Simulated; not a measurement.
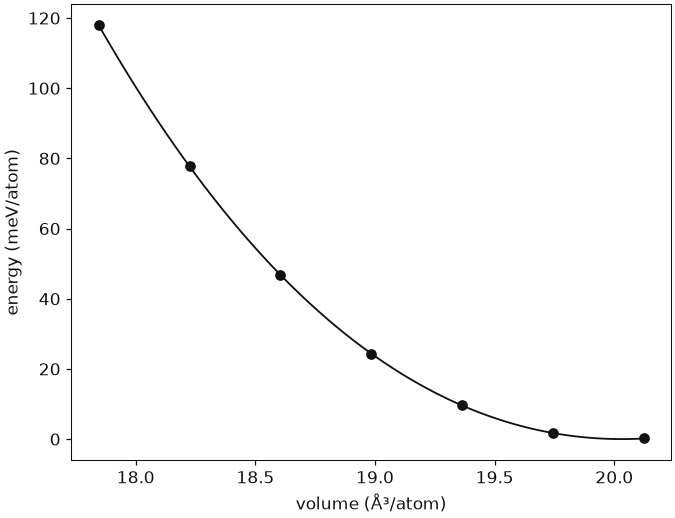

Plotted: energy against volume for TaS₂, space group P-3m1 (No. 164).

Starting cell:
```
Ta S
1.0
     3.35000    0.00000    0.00000
    -1.67500    2.90119    0.00000
     0.00000    0.00000    5.86000
Ta S
1 2
Direct
  0.00000 0.00000 0.00000
  0.66667 0.33333 0.75000
  0.33333 0.66667 0.25000
```

Computed with an electronic-structure code: all-electron LAPW DFT, no spin polarisation; energies at scaled volumes of the given cell, shape and fractions fixed, counted from the fit's minimum, third-order Birch-Murnaghan fit. Level: r2SCAN.

- k mesh: 9×9×5
- occupations: Fermi–Dirac
- smearing width: 0.05 eV
- potentials: all electron LAPW, scalar relativistic
- program settings: basis error eV/atom 0.002

From this curve and the settings, what does the calculation give for the pressure at the same points?

The pressure falls from 19.06 GPa at volume 17.85 Å³/atom to −0.58 GPa at 20.12 Å³/atom, and changes sign near 20.04 Å³/atom.

```
volume (Å³/atom)  pressure (GPa)
           17.85           19.06
           18.23           14.94
           18.60           11.20
           18.98            7.82
           19.36            4.74
           19.74            1.95
           20.12           -0.58
```

Limits of the calculation: shape and atomic fractions are frozen while scaling, which makes layered, chain and framework solids too stiff.

The r2SCAN equation of state behind this (3 atoms in its input) took 36 s of wall time on 2 threads of AMD EPYC 9R45 (Zen 5). The host was shared with other jobs. The program was a development build.
